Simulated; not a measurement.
A structure file:

```
CELL_PARAMETERS angstrom
3.80010 0.00000 0.00000
-1.90005 3.29099 0.00000
0.00000 0.00000 6.29102
ATOMIC_POSITIONS crystal
Si 0.66667 0.33333 0.87416
Si 0.33333 0.66667 0.37416
Ge 0.66667 0.33333 0.50084
Ge 0.33333 0.66667 0.00084
```

Question: Say what kind of structure these coordinates give.

Answer: Formula: SiGe. Symmetry: P6_3mc (No. 186), primitive hexagonal lattice. It belongs to the family called wurtzite. One cell contains 2 Si, 2 Ge, 4 atoms in all. The neighbours of Si are four Ge in a tetrahedral arrangement at 2.33 to 2.35 Å. Each Ge atom is coordinated by four Si in a tetrahedral arrangement at 2.33 to 2.35 Å. The bonds build a three-dimensional framework.

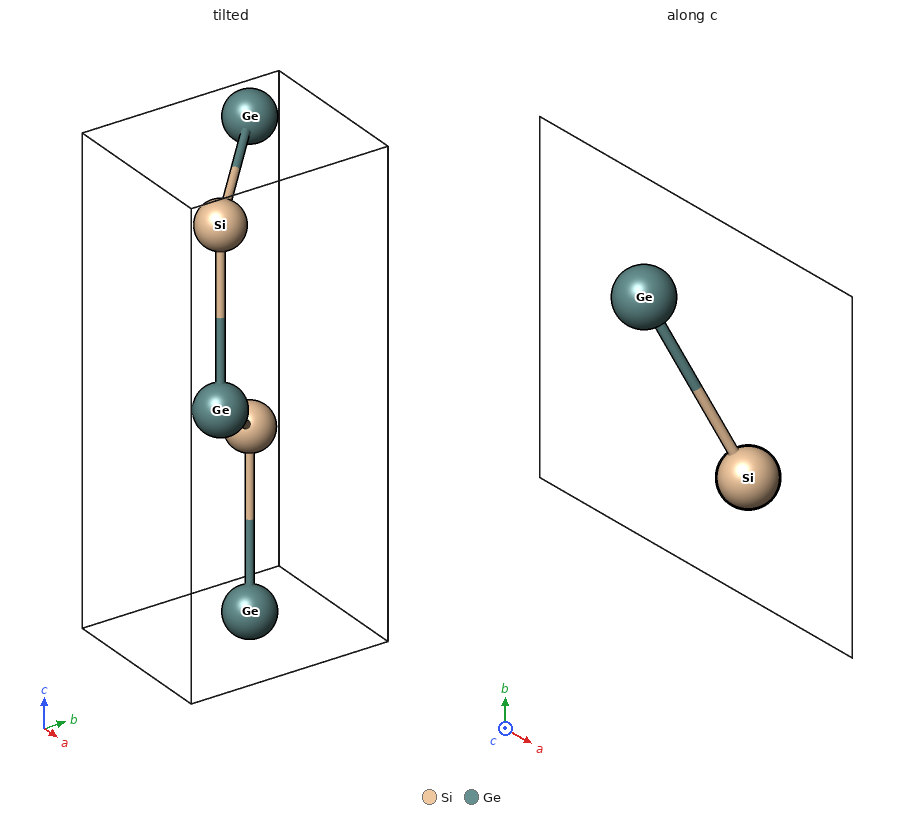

Figure: ball-and-stick view slightly off an axis and along the c axis. The frame is the conventional unit cell; atoms at its boundary are shown with their periodic copies.

It goes back to a structure listed in the Materials Project. It was relaxed with the program, DFT r2SCAN, scalar-relativistic, plane waves, PAW under a constraint or pressure on the cell, so some stress remains.

At this level of theory the run's own cell isn't at rest (compressed, at 8 GPa), so its distances can differ from those at equilibrium, the more so the softer the solid.

Cost: the run behind this (4 atoms in its input) took 2.1 min on one thread of Intel Xeon at 2.5 GHz (Skylake/Cascade Lake), with a peak memory of 0.58 GiB. Command: `dft run input.yaml --threads 1 --pin off --max-ram 2560MiB --backend cpu --events-out ev --progress --plain --runs-dir out`. The host was shared, so the time is rough. The program was a development build.
